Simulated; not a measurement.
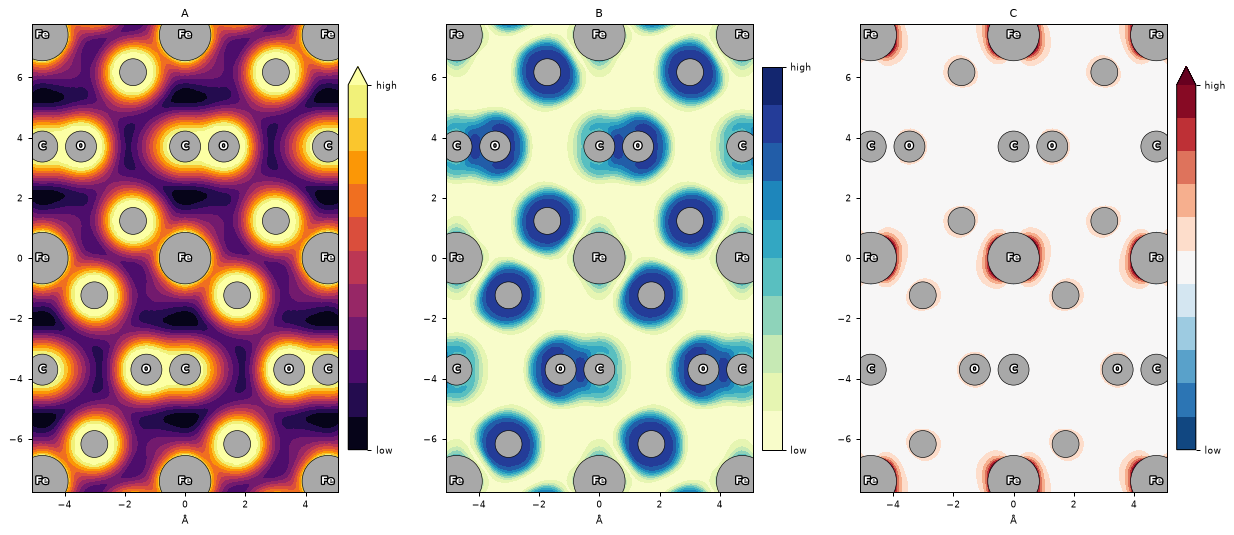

FeCO₃: 3 fields on the (100) plane of the conventional cell, with unlabelled colour scales. Grey discs cover the atomic cores.

Space group R-3c; the program warned that a lower state may break the symmetry and this state isn't the lowest known; spin-polarised.

These are results of DFT r2SCAN, scalar-relativistic, plane waves, PAW, not measurements.

### Match the panels to the quantities (electron localisation function, spin density and valence pseudo-density).

Panel A: valence pseudo-density. Panel B: electron localisation function. Panel C: spin density (confined to the magnetic sites and close to zero elsewhere). From the grid: C–O (1.29 Å): ρ at the midpoint is about 2.9 e/Å³; the ELF peaks at about 0.85 between the atoms (inside overlapping PAW spheres, so only a guide), as expected for a polar covalent bond.

The r2SCAN single point behind this (10 atoms in its input) took 4.3 min of wall time on 2 threads of AMD EPYC 9R45 (Zen 5), with a peak memory of 4.4 GiB. The host was shared, and the program was a development build.
